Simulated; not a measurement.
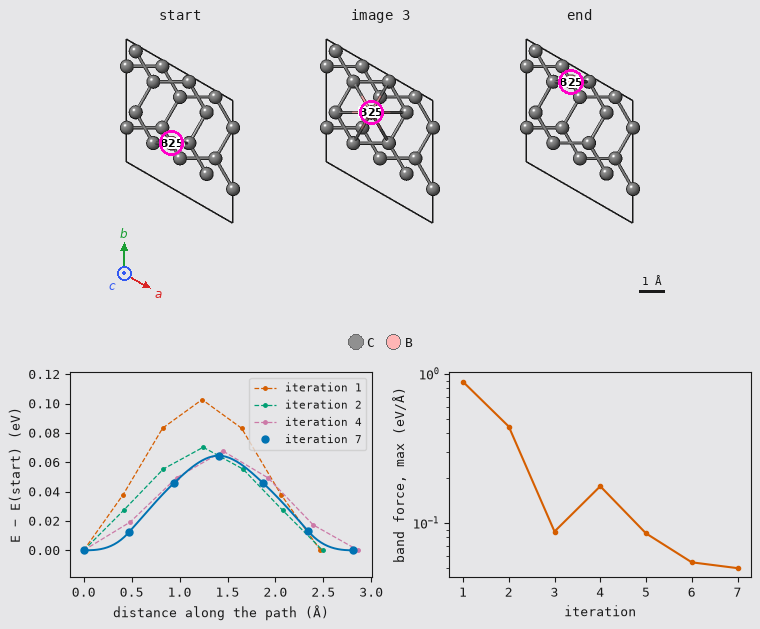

NEB run on a slab of composition BC24 (cut from the Fmmm phase) (25 atoms in the cell). Images are numbered from 0 (start) to 6 (end). The plot follows the band through its iterations. The picture is a ball-and-stick view of the simulation cell, with the vacuum cut short (origin moved), seen along the c axis. The moving atom is ringed, with any periodic copies. Bonds to atoms that aren't drawn are left out.

These are results of an electronic-structure code, DFT PBE+D3(BJ), scalar-relativistic, plane waves, PAW, not measurements. Set-up: plane-wave cutoff 420 eV; k-point mesh 6 × 6 × 1; Gaussian smearing 0.05 eV; 5 movable images; climbing image.

**Did the band converge, and can the barrier be trusted?**

The run is converged, with reservations. The band converged in 7 iterations. The largest component of the band force went from 0.88 to 0.05 eV/Å. The climbing image converged on the top of the path. Its curvatures weren't checked. The first iteration put the highest image at 0.103 eV. The barrier is about 0.064 eV in both directions, with image 3 at the top; the ends have the same energy.

Limits of the set-up: the periodic images lie only 4.9 Å apart, so the values are limited by the cell's size.

Run time: the PBE+D3(BJ) path search behind this (25 atoms in its input) took 17 min of wall time on 4 threads of Arm Neoverse V1, with a peak memory of 3.9 GiB. The command was `dft run input.yaml --threads 4 --pin off --max-ram 10240MiB --backend cpu --events-out ev --progress --plain --runs-dir out`. The host was shared with other jobs. The program was a development build.
